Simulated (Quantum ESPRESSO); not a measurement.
## Run report: MgO₂, single-point calculation

- system: MgO₂ (12 atoms in the cell)
- method: Kohn-Sham DFT of a periodic cell, PBEsol with D3(BJ), PseudoDojo 0.4.1 SR PBEsol standard, no spin polarisation (Quantum ESPRESSO 7.5)

The structure derives from a Materials Project entry. The volume is scaled by 0.94.

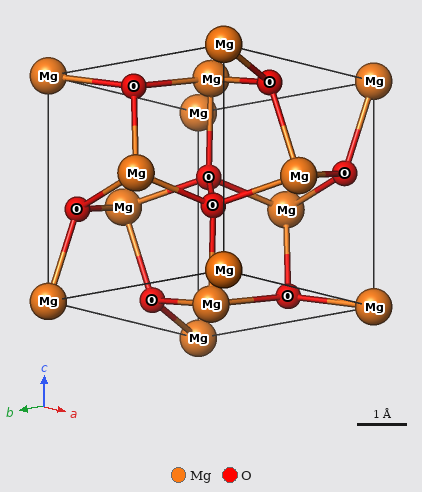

**Figure 1.** The structure as given in the input (ball-and-stick view of the cell of the calculation, seen at an oblique angle).

**Input file**
```
&CONTROL
  calculation = 'scf'
  prefix = 'pwscf'
  outdir = './tmp'
  pseudo_dir = './pseudo'
  tprnfor = .true.
  tstress = .true.
  disk_io = 'nowf'
/
&SYSTEM
  ibrav = 0
  nat = 12
  ntyp = 2
  ecutwfc = 84
  nbnd = 57
  occupations = 'smearing'
  smearing = 'fd'
  degauss = 0.00367493
  vdw_corr = 'grimme-d3'
  dftd3_version = 4
/
&ELECTRONS
  conv_thr = 2.4d-09
  electron_maxstep = 120
  mixing_beta = 0.5
/
ATOMIC_SPECIES
Mg    24.3050 Mg.upf
O     15.9990 O.upf
CELL_PARAMETERS angstrom
   4.7300417000    0.0000000000    0.0000000000
   0.0000000000    4.7300417000    0.0000000000
   0.0000000000    0.0000000000    4.7300417000
ATOMIC_POSITIONS crystal
Mg     0.0000000000    0.0000000000    0.0000000000
Mg     0.5000000000    0.0000000000    0.5000000000
Mg     0.5000000000    0.5000000000    0.0000000000
Mg     0.0000000000    0.5000000000    0.5000000000
O      0.5894244400    0.9105755600    0.0894244400
O      0.9105755600    0.0894244400    0.5894244400
O      0.0894244400    0.5894244400    0.9105755600
O      0.4105755600    0.4105755600    0.4105755600
O      0.5894244400    0.5894244400    0.5894244400
O      0.9105755600    0.4105755600    0.0894244400
O      0.0894244400    0.9105755600    0.4105755600
O      0.4105755600    0.0894244400    0.9105755600
K_POINTS automatic
5 5 5 0 0 0
```

Launch command:
```bash
OMP_NUM_THREADS=1 pw.x -in pw.in > pw.out
```

**Output**
```
This program is part of the open-source Quantum ESPRESSO suite
     for quantum simulation of materials; please cite
         "P. Giannozzi et al., J. Phys.:Condens. Matter 21 395502 (2009);
         "P. Giannozzi et al., J. Phys.:Condens. Matter 29 465901 (2017);
         "P. Giannozzi et al., J. Chem. Phys. 152 154105 (2020);
          URL
     in publications or presentations arising from this work. More details at

     Message from routine setup:
     using ibrav=0 with symmetry is DISCOURAGED, use correct ibrav instead

     G-vector sticks info
     --------------------
     sticks:   dense  smooth     PW     G-vecs:    dense   smooth      PW
     Sum        2129    2129    593                74125    74125   10827

     Using Slab Decomposition

     bravais-lattice index     =            0
     lattice parameter (alat)  =       8.9385  a.u.
     unit-cell volume          =     714.1534 (a.u.)^3
     number of atoms/cell      =           12
     number of atomic types    =            2
     number of electrons       =        88.00
     number of Kohn-Sham states=           57
     kinetic-energy cutoff     =      84.0000  Ry
     charge density cutoff     =     336.0000  Ry
     scf convergence threshold =      2.4E-09
     mixing beta               =       0.5000
     number of iterations used =            8  plain     mixing
     Exchange-correlation= PBESOL
                           (   1   4  10   8   0   0   0)

     celldm(1)=   8.938483  celldm(2)=   0.000000  celldm(3)=   0.000000
     celldm(4)=   0.000000  celldm(5)=   0.000000  celldm(6)=   0.000000

     crystal axes: (cart. coord. in units of alat)
               a(1) = (   1.000000   0.000000   0.000000 )
               a(2) = (   0.000000   1.000000   0.000000 )
               a(3) = (   0.000000   0.000000   1.000000 )

     reciprocal axes: (cart. coord. in units 2 pi/alat)
               b(1) = (  1.000000  0.000000  0.000000 )
               b(2) = (  0.000000  1.000000  0.000000 )
               b(3) = (  0.000000  0.000000  1.000000 )

     PseudoPot. # 1 for Mg read from file:
     Mg.upf
     Pseudo is Norm-conserving, Zval = 10.0
     Generated using ONCVPSP code by D. R. Hamann
     Using radial grid of 1510 points,  4 beta functions with:
                l(1) =   0
                l(2) =   0
                l(3) =   1
                l(4) =   1

     PseudoPot. # 2 for O  read from file:
     O.upf
     Pseudo is Norm-conserving + core correction, Zval =  6.0
     Generated using ONCVPSP code by D. R. Hamann
     Using radial grid of  936 points,  5 beta functions with:
                l(1) =   0
                l(2) =   0
                l(3) =   1
                l(4) =   1
                l(5) =   2

     atomic species   valence    mass     pseudopotential
     Mg               10.00    24.30500     Mg( 1.00)
     O                 6.00    15.99900     O ( 1.00)

     24 Sym. Ops., with inversion, found (18 have fractional translation)

   Cartesian axes

     site n.     atom                  positions (alat units)
         1        Mg     tau(   1) = (   0.0000000   0.0000000   0.0000000  )
         2        Mg     tau(   2) = (   0.5000000   0.0000000   0.5000000  )
         3        Mg     tau(   3) = (   0.5000000   0.5000000   0.0000000  )
         4        Mg     tau(   4) = (   0.0000000   0.5000000   0.5000000  )
         5        O      tau(   5) = (   0.5894244   0.9105756   0.0894244  )
         6        O      tau(   6) = (   0.9105756   0.0894244   0.5894244  )
         7        O      tau(   7) = (   0.0894244   0.5894244   0.9105756  )
         8        O      tau(   8) = (   0.4105756   0.4105756   0.4105756  )
         9        O      tau(   9) = (   0.5894244   0.5894244   0.5894244  )
        10        O      tau(  10) = (   0.9105756   0.4105756   0.0894244  )
        11        O      tau(  11) = (   0.0894244   0.9105756   0.4105756  )
        12        O      tau(  12) = (   0.4105756   0.0894244   0.9105756  )

     --------------------------------------------
     DFT-D3 Dispersion Correction (3-body terms):
     --------------------------------------------
       Reference C6 values for interpolation:

         atom   Coordination number   C6
         O          0.000            31.01
         O          0.993            25.63
         O          1.989            20.74
         Mg         0.000          1366.75
         Mg         0.963           902.54
         Mg         1.950           351.12

       Values used:

         atom   Coordination number  R0_AB[au]  C6      C8
         Mg        12.632            3.292    351.12  31436.69
         Mg        12.632            3.292    351.12  31436.69
         Mg        12.632            3.292    351.12  31436.69
         Mg        12.632            3.292    351.12  31436.69
         O          4.282            2.345     20.74    418.58
         O          4.282            2.345     20.74    418.58
         O          4.282            2.345     20.74    418.58
         O          4.282            2.345     20.74    418.58
         O          4.282            2.345     20.74    418.58
         O          4.282            2.345     20.74    418.58
         O          4.282            2.345     20.74    418.58
         O          4.282            2.345     20.74    418.58

         Molecular C6 ( Ry / a.u.^6 ) =     11549.15

     number of k points=    11  Fermi-Dirac smearing, width (Ry)=  0.0037
                       cart. coord. in units 2pi/alat
        k(    1) = (   0.0000000   0.0000000   0.0000000), wk =   0.0160000
        k(    2) = (   0.0000000   0.0000000   0.2000000), wk =   0.0960000
        k(    3) = (   0.0000000   0.0000000   0.4000000), wk =   0.0960000
        k(    4) = (   0.0000000   0.2000000   0.2000000), wk =   0.1920000
        k(    5) = (   0.0000000   0.2000000   0.4000000), wk =   0.1920000
        k(    6) = (   0.0000000   0.4000000   0.4000000), wk =   0.1920000
        k(    7) = (   0.2000000   0.2000000   0.2000000), wk =   0.1280000
        k(    8) = (   0.2000000   0.2000000   0.4000000), wk =   0.3840000
        k(    9) = (   0.2000000   0.4000000   0.4000000), wk =   0.3840000
        k(   10) = (   0.4000000   0.4000000   0.4000000), wk =   0.1280000
        k(   11) = (   0.0000000   0.4000000   0.2000000), wk =   0.1920000

     Dense  grid:    74125 G-vectors     FFT dimensions: (  54,  54,  54)

     Initial potential from superposition of free atoms

     starting charge      87.9968, renormalised to      88.0000
     Starting wfcs are   52 randomized atomic wfcs +    5 random wfcs

     Self-consistent Calculation

     iteration #  1     ecut=    84.00 Ry     beta= 0.50
     Davidson diagonalization with overlap
     ethr =  1.00E-02,  avg # of iterations =  5.6

     total energy              =    -738.37136174 Ry
     estimated scf accuracy    <       1.12340843 Ry

     iteration #  2     ecut=    84.00 Ry     beta= 0.50
     Davidson diagonalization with overlap
     ethr =  1.28E-03,  avg # of iterations =  2.3

     total energy              =    -738.54516582 Ry
     estimated scf accuracy    <       0.09132024 Ry

     iteration #  3     ecut=    84.00 Ry     beta= 0.50
     Davidson diagonalization with overlap
     ethr =  1.04E-04,  avg # of iterations =  5.6

     total energy              =    -738.54845930 Ry
     estimated scf accuracy    <       0.01549968 Ry

     iteration #  4     ecut=    84.00 Ry     beta= 0.50
     Davidson diagonalization with overlap
     c_bands:  1 eigenvalues not converged
     ethr =  1.76E-05,  avg # of iterations =  6.5

     total energy              =    -738.54901029 Ry
     estimated scf accuracy    <       0.00047836 Ry

     iteration #  5     ecut=    84.00 Ry     beta= 0.50
     Davidson diagonalization with overlap
     ethr =  5.44E-07,  avg # of iterations =  6.0

     total energy              =    -738.54905874 Ry
     estimated scf accuracy    <       0.00000983 Ry

     iteration #  6     ecut=    84.00 Ry     beta= 0.50
     Davidson diagonalization with overlap
     ethr =  1.12E-08,  avg # of iterations =  2.0

     total energy              =    -738.54906016 Ry
     estimated scf accuracy    <       0.00000066 Ry

     iteration #  7     ecut=    84.00 Ry     beta= 0.50
     Davidson diagonalization with overlap
     ethr =  7.52E-10,  avg # of iterations =  2.0

     total energy              =    -738.54906024 Ry
     estimated scf accuracy    <       0.00000003 Ry

     iteration #  8     ecut=    84.00 Ry     beta= 0.50
     Davidson diagonalization with overlap
     ethr =  3.08E-11,  avg # of iterations =  2.0

     total energy              =    -738.54906025 Ry
     estimated scf accuracy    <       0.00000001 Ry

     iteration #  9     ecut=    84.00 Ry     beta= 0.50
     Davidson diagonalization with overlap
     ethr =  1.32E-11,  avg # of iterations =  2.0

     End of self-consistent calculation

          k = 0.0000 0.0000 0.0000 (  9171 PWs)   bands (ev):

   -64.4205 -64.4179 -64.4179 -64.4179 -31.4356 -31.4356 -31.4356 -31.4223
   -31.4178 -31.4178 -31.4178 -31.4161 -31.4161 -31.4066 -31.4066 -31.4066
   -13.9276 -13.0323 -13.0323 -13.0323  -6.9338  -6.9338  -6.9338  -6.4232
     1.3855   1.8559   1.8559   1.8559   2.1904   2.1904   2.1904   3.1609
     3.1609   4.2552   4.2552   4.2552   5.6570   5.6570   5.6570   7.1755
     7.1755   7.1755   7.7310   7.7310  12.4778  12.5753  12.5753  12.5753
    14.7496  18.7846  18.7846  18.7846  20.0194  20.0194  20.0194  20.7135
    20.7135

          k = 0.0000 0.0000 0.2000 (  9286 PWs)   bands (ev):

   -64.4202 -64.4181 -64.4179 -64.4179 -31.4339 -31.4339 -31.4332 -31.4222
   -31.4194 -31.4181 -31.4175 -31.4167 -31.4156 -31.4096 -31.4077 -31.4076
   -13.8431 -13.1180 -13.0217 -13.0216  -6.9325  -6.9297  -6.9016  -6.4905
     1.1853   1.3298   1.6449   1.7583   2.4099   2.4245   2.8421   2.9654
     3.2865   3.9875   4.0304   4.2615   5.8893   5.9887   6.0249   7.1398
     7.1645   7.2972   7.5918   7.7185  12.2450  12.4010  12.4521  12.5052
    15.3307  18.6599  18.7868  18.7923  19.6311  19.7619  19.9492  20.6444
    20.9709

          k = 0.0000 0.0000 0.4000 (  9238 PWs)   bands (ev):

   -64.4196 -64.4188 -64.4179 -64.4179 -31.4295 -31.4295 -31.4269 -31.4243
   -31.4234 -31.4191 -31.4188 -31.4174 -31.4138 -31.4137 -31.4105 -31.4104
   -13.6204 -13.3431 -13.0045 -13.0044  -6.9277  -6.9249  -6.8024  -6.6466
     0.9369   0.9567   1.5037   1.5805   2.6333   2.7352   2.8514   3.2973
     3.4774   3.6537   3.7865   4.1388   6.4727   6.5628   6.5913   7.0156
     7.0355   7.1388   7.5120   7.6582  11.9476  12.0707  12.3947  12.3985
    16.4479  17.6564  18.6639  18.6711  19.7125  20.0125  20.1199  20.4254
    20.4926

          k = 0.0000 0.2000 0.2000 (  9283 PWs)   bands (ev):

   -64.4200 -64.4181 -64.4181 -64.4179 -31.4331 -31.4326 -31.4316 -31.4234
   -31.4200 -31.4186 -31.4164 -31.4161 -31.4152 -31.4139 -31.4088 -31.4070
   -13.7637 -13.0980 -13.0980 -13.0197  -6.9412  -6.9108  -6.8970  -6.5545
     0.9740   1.3185   1.4528   1.7181   2.4771   2.7435   2.8812   2.9030
     3.3046   3.9756   4.0266   4.0820   6.0929   6.2045   6.2758   7.1530
     7.2261   7.2555   7.5590   7.6232  12.0341  12.3509  12.4276  12.4558
    15.7015  18.5003  18.6131  18.8906  19.6385  19.7329  19.7987  20.3771
    21.0427

          k = 0.0000 0.2000 0.4000 (  9259 PWs)   bands (ev):

   -64.4194 -64.4187 -64.4180 -64.4180 -31.4307 -31.4292 -31.4274 -31.4270
   -31.4231 -31.4207 -31.4174 -31.4155 -31.4143 -31.4127 -31.4117 -31.4089
   -13.5560 -13.3010 -13.0560 -13.0258  -6.9369  -6.9118  -6.8347  -6.6994
     0.8449   1.0389   1.3931   1.5836   2.5617   2.6640   2.9628   3.3426
     3.5939   3.7104   3.8313   3.9594   6.5857   6.6611   6.7080   7.0650
     7.0976   7.1892   7.3980   7.5431  11.9355  12.1578  12.3085  12.3601
    16.6125  17.7095  18.4182  18.6297  19.7766  20.0165  20.0366  20.3071
    20.5340

          k = 0.0000 0.4000 0.4000 (  9284 PWs)   bands (ev):

   -64.4190 -64.4184 -64.4184 -64.4182 -31.4310 -31.4308 -31.4302 -31.4273
   -31.4238 -31.4194 -31.4193 -31.4155 -31.4121 -31.4114 -31.4112 -31.4087
   -13.3917 -13.1997 -13.1996 -13.0937  -6.9307  -6.8942  -6.8819  -6.8055
     0.8585   1.0849   1.1583   1.3879   2.7167   2.9874   3.1140   3.2535
     3.5106   3.5595   3.8129   3.9223   6.7385   6.9072   6.9777   7.1630
     7.1713   7.1962   7.2580   7.2928  12.0121  12.1461  12.2285  12.2830
    17.0862  17.7672  17.9025  18.2762  19.8334  19.9159  20.0951  20.2104
    21.0919

          k = 0.2000 0.2000 0.2000 (  9291 PWs)   bands (ev):

   -64.4198 -64.4181 -64.4181 -64.4181 -31.4343 -31.4318 -31.4318 -31.4207
   -31.4202 -31.4202 -31.4185 -31.4157 -31.4145 -31.4145 -31.4078 -31.4078
   -13.6897 -13.0873 -13.0858 -13.0858  -6.9364  -6.9364  -6.8847  -6.6165
     0.8399   1.4479   1.4873   1.4873   2.5797   2.5797   2.8462   3.2205
     3.2205   3.8628   4.0769   4.0769   6.1760   6.4396   6.4396   7.1408
     7.2496   7.2496   7.5356   7.5356  11.9031  12.3966  12.3966  12.4169
    15.9613  18.3817  18.3817  18.8399  19.5579  19.8602  19.8602  20.1819
    21.2520

          k = 0.2000 0.2000 0.4000 (  9295 PWs)   bands (ev):

   -64.4193 -64.4186 -64.4181 -64.4181 -31.4340 -31.4326 -31.4305 -31.4256
   -31.4211 -31.4209 -31.4154 -31.4140 -31.4135 -31.4127 -31.4101 -31.4094
   -13.4979 -13.2665 -13.0675 -13.0669  -6.9475  -6.9335  -6.8561  -6.7499
     0.8110   1.0535   1.5455   1.6435   2.3305   2.5028   3.1706   3.2909
     3.4541   3.6516   3.9790   4.0744   6.5614   6.7628   6.8206   7.0237
     7.1360   7.2603   7.3472   7.4532  11.9317  12.1788  12.3735  12.3881
    16.6911  17.6231  18.2934  18.5046  19.6070  19.8657  20.2106  20.2474
    20.9274

          k = 0.2000 0.4000 0.4000 (  9285 PWs)   bands (ev):

   -64.4189 -64.4184 -64.4184 -64.4182 -31.4359 -31.4349 -31.4343 -31.4317
   -31.4182 -31.4160 -31.4153 -31.4125 -31.4117 -31.4113 -31.4111 -31.4090
   -13.3518 -13.1865 -13.1859 -13.1094  -6.9563  -6.9375  -6.9072  -6.8547
     0.9247   1.2437   1.2798   1.5912   2.3081   2.7041   2.7713   3.2417
     3.6287   3.7554   4.0072   4.0455   6.7484   6.9487   6.9708   7.0857
     7.1431   7.2051   7.2243   7.2663  12.0726  12.2678  12.3052  12.3775
    17.0858  17.6507  17.7954  18.0818  19.6686  19.9227  20.0608  20.1947
    21.4774

          k = 0.4000 0.4000 0.4000 (  9306 PWs)   bands (ev):

   -64.4187 -64.4184 -64.4184 -64.4184 -31.4395 -31.4390 -31.4390 -31.4375
   -31.4121 -31.4121 -31.4121 -31.4113 -31.4107 -31.4107 -31.4098 -31.4098
   -13.2577 -13.1646 -13.1641 -13.1641  -6.9881  -6.9881  -6.9655  -6.9448
     1.1911   1.6012   1.6521   1.6521   2.1581   2.1581   2.2749   2.7492
     3.9892   3.9892   4.1471   4.1471   6.8271   6.9845   7.0260   7.0260
     7.0914   7.0914   7.1909   7.1909  12.2802  12.4257  12.4257  12.4472
    17.2423  17.5588  17.5588  17.7223  19.6191  19.8500  19.8500  19.9373
    22.3306

          k = 0.0000 0.4000 0.2000 (  9259 PWs)   bands (ev):

   -64.4194 -64.4187 -64.4180 -64.4180 -31.4309 -31.4289 -31.4277 -31.4268
   -31.4228 -31.4213 -31.4167 -31.4159 -31.4147 -31.4126 -31.4115 -31.4089
   -13.5560 -13.3011 -13.0559 -13.0258  -6.9354  -6.9257  -6.8246  -6.6965
     0.8328   0.9532   1.4940   1.5844   2.7465   2.7812   2.8393   3.1983
     3.3130   3.7081   3.9764   4.0718   6.4932   6.6840   6.7440   7.0293
     7.0885   7.2217   7.4323   7.5458  11.9340  12.0769  12.3747  12.3887
    16.5763  17.6152  18.5573  18.6931  19.6357  19.8414  19.9929  20.2418
    20.9647

     the Fermi energy is     9.1195 ev

!    total energy              =    -738.54906025 Ry
     estimated scf accuracy    <          4.4E-11 Ry
     smearing contrib. (-TS)   =      -0.00000000 Ry
     internal energy E=F+TS    =    -738.54906025 Ry

     The total energy is F=E-TS. E is the sum of the following terms:
     one-electron contribution =    -335.26973697 Ry
     hartree contribution      =     199.87157911 Ry
     xc contribution           =    -129.00874987 Ry
     ewald contribution        =    -474.00806103 Ry
     DFT-D3 Dispersion         =      -0.13409149 Ry

     convergence has been achieved in   9 iterations

     Forces acting on atoms (cartesian axes, Ry/au):

     atom    1 type  1   force =    -0.00000000    0.00000000    0.00000000
     atom    2 type  1   force =    -0.00000000   -0.00000000    0.00000000
     atom    3 type  1   force =     0.00000000   -0.00000000    0.00000000
     atom    4 type  1   force =     0.00000000   -0.00000000   -0.00000000
     atom    5 type  2   force =     0.00074593   -0.00074593    0.00074593
     atom    6 type  2   force =    -0.00074593    0.00074593    0.00074593
     atom    7 type  2   force =     0.00074593    0.00074593   -0.00074593
     atom    8 type  2   force =    -0.00074593   -0.00074593   -0.00074593
     atom    9 type  2   force =     0.00074593    0.00074593    0.00074593
     atom   10 type  2   force =    -0.00074593   -0.00074593    0.00074593
     atom   11 type  2   force =     0.00074593   -0.00074593   -0.00074593
     atom   12 type  2   force =    -0.00074593    0.00074593   -0.00074593

     Total force =     0.003654     Total SCF correction =     0.000026

     Computing stress (Cartesian axis) and pressure

          total   stress  (Ry/bohr**3)                   (kbar)     P=       82.40
   0.00056016   0.00000000   0.00000000           82.40        0.00        0.00
   0.00000000   0.00056016   0.00000000            0.00       82.40        0.00
   0.00000000   0.00000000   0.00056016            0.00        0.00       82.40

=------------------------------------------------------------------------------=
   JOB DONE.
=------------------------------------------------------------------------------=
```

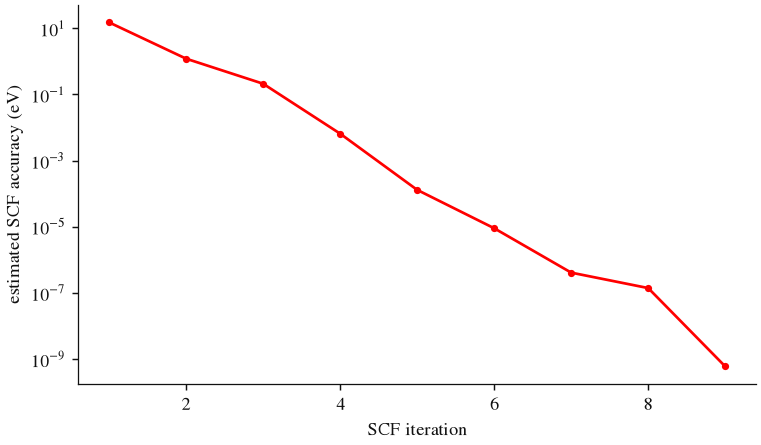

**Figure 2.** Convergence of the self-consistent field: estimated SCF accuracy against the iteration. The field takes 9 iterations in all.

**Results in brief**

- outcome: converged
- space group (tolerance 0.01 Å): Pa-3 (205)
- electrons treated: 88
- free energy: −10048.4719 eV
- Fermi energy: 9.119 eV
- gap on the k-point mesh: 4.17 eV
- pressure: 8.24 GPa
- largest force (length of the vector): 0.033 eV/Å
- hardware: 1 thread of Arm Neoverse V2, 24 GiB of memory available, shared host
- wall time: 98 s
- peak memory: 0.2 GiB

The cell is under a pressure of 8.2 GPa at this level, so it is not at its volume of zero pressure.
